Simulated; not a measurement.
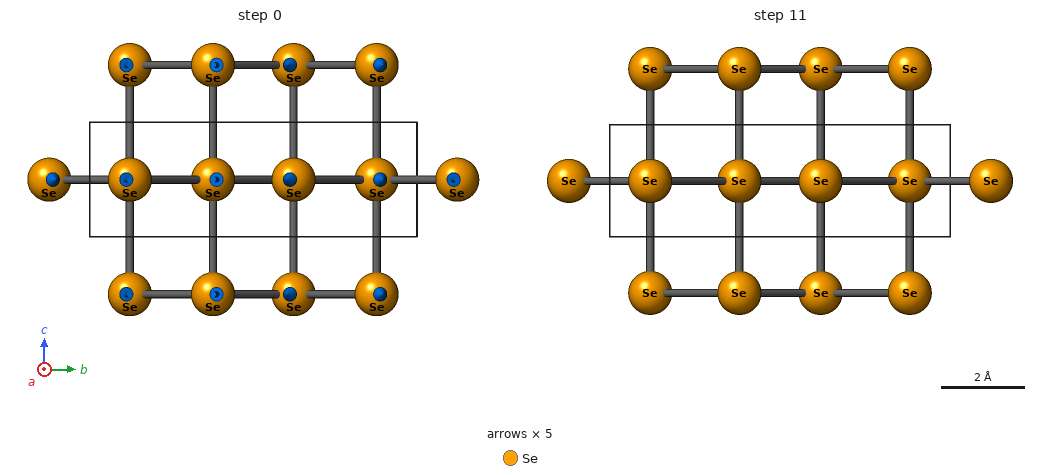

The structure of crystalline Se (built on the database_18 type) before (left) and after (right) a relaxation, at one scale. The blue arrows give the displacements (the part carried along by the change of the cell is left out), magnified 5 times.

The picture is a ball-and-stick view of the cell of the calculation, seen along the a axis.

Case: structure listed in a database for this formula (P2_12_12, No. 18).

Method: DFT PBEsol, scalar-relativistic, plane waves, PAW. (plane-wave cutoff 420 eV; k-point mesh 10 × 6 × 16; occupations gaussian; smearing width 0.1 eV; no spin polarisation; cell and atoms relaxed; force threshold 0.01 eV/Å; at most 80 steps)

**Summarise the run.**

The largest moves relative to the cell, 0.13 Å, are those of Se atoms. The drawn cell changes as follows: a 4.000 → 4.109 Å (+2.7 %), b 7.912 → 8.237 Å (+4.1 %), c 2.770 → 2.707 Å (−2.3 %); the volume changes by +4.5 %. Among the contacts that change: Se–Se 2.834 → 2.977 Å, Se–Se 2.592 → 2.473 Å, Se–Se 2.770 → 2.707 Å. Among the angles between lasting bonds that change: Se–Se–Se 93.8° → 98.9°, Se–Se–Se 176.4° → 173.8°, Se–Se–Se 89.8° → 87.3°. The space group stays Pbam (No. 55). The energy falls by 11.1 meV per atom in 6 accepted moves (11 points after the start). The largest force component goes from 0.028 to 0.00033 eV/Å. The pressure goes from 0.07 to 0.00 GPa. The line search rejected the trial steps at points 2, 3, 6, 7 of the run, counted from 0. At 1 point the geometry stayed and the basis and grid were re-selected for the new cell (energy shift of 0.1 meV per atom at most each time). The run took about 3 core-minutes on a shared host.
